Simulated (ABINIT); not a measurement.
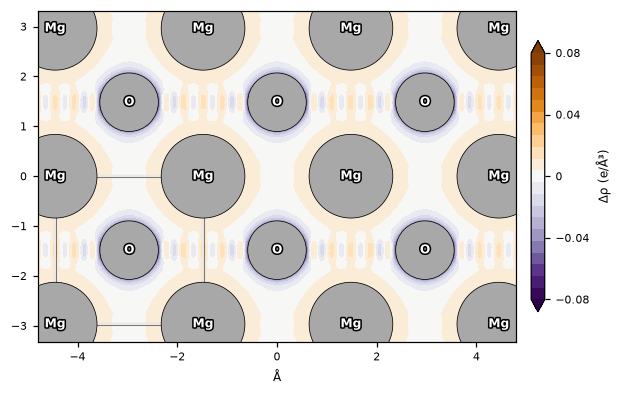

MgO. Difference of the valence pseudo-densities of two functionals at the same geometry, on the (101) plane of the calculation cell: one of LDA and PBE less the other.

Both computed with ABINIT (plane waves, pseudopotentials), on the same k-point mesh. Grey discs cover the atomic cores.

```
Mg O
1.0
     0.00000    2.09700    2.09700
     2.09700    0.00000    2.09700
     2.09700    2.09700    0.00000
Mg O
1 1
Direct
  0.00000 0.00000 0.00000
  0.50000 0.50000 0.50000
```

Which was subtracted from which, and what does the map show?

It is LDA less PBE. Against PBE, LDA gives more density around Mg (+0.005 e/Å³ on average at 1.0 Å from the nucleus), less density around O (−0.007 e/Å³ on average at 0.7 Å from the nucleus) and a change of +0.005 e/Å³ at the midpoint of Mg–O.

Wall-clock times with 2 atoms in the input: LDA band structure, 59 s; PBE band structure, 63 s. They ran on one thread of Arm Neoverse V2. Launch command: `abinit run.abi > log 2>&1`. This isn't a like-for-like benchmark. The hosts were shared, so the times are rough.
